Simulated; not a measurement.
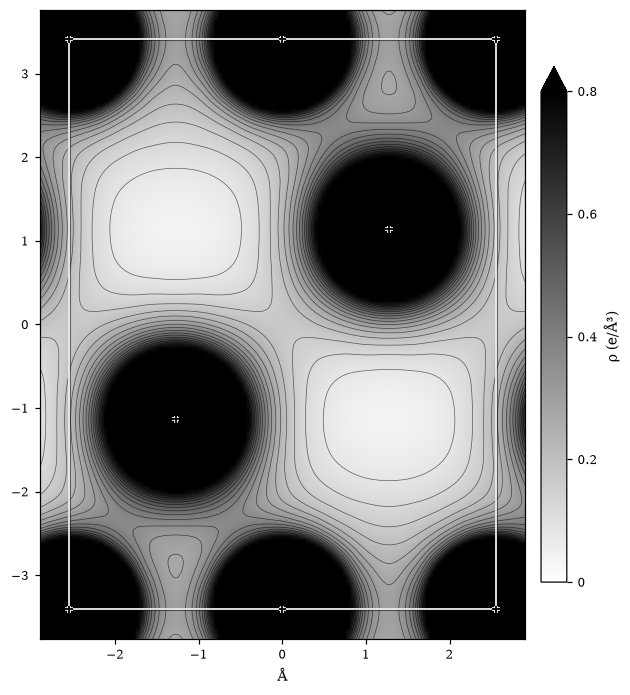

The valence pseudo-density on a plane through atoms (crosses mark nuclei in the plane).

Level of theory: DFT PBE, scalar-relativistic, plane waves, PAW.

Candidates:
A. NiSb, a = 3.94 Å, b = 3.94 Å, c = 5.10 Å, α = 90.00°, β = 90.00°, γ = 120.00°. Space group P6₃/mmc; changed on purpose from its base cell (volume × 0.97, shape and atoms relaxed); computed pressure about 4 GPa in this cell; computed without spin polarisation.
B. AlRu, a = 2.97 Å, b = 2.97 Å, c = 2.97 Å, α = 90.00°, β = 90.00°, γ = 90.00°. Space group Pm-3m; changed on purpose from its base cell (volume × 0.97); computed pressure about 7 GPa in this cell; computed without spin polarisation.
C. TaPbSe$_{2}$, a = 3.44 Å, b = 3.44 Å, c = 9.35 Å, α = 90.00°, β = 90.00°, γ = 120.00°. Space group P-6m2; computed pressure about 3 GPa in this cell; computed without spin polarisation.

> Which candidate gave the map?

Candidate A: NiSb on the (110) plane of the conventional cell, which holds Ni and Sb. Ni–Ni (2.55 Å): ρ at the midpoint is about 0.3 e/Å³. Ni–Sb (2.61 Å): ρ at the midpoint is about 0.38 e/Å³.

Cost: 3 timed runs behind this (inputs of 2 to 4 atoms) needed 1.6 s to 4 min of wall time each, on one thread of Intel Xeon 6975P-C (Granite Rapids) or Intel Xeon Platinum 8175M (Skylake/Cascade Lake). The hosts were shared, and the program was a development build.
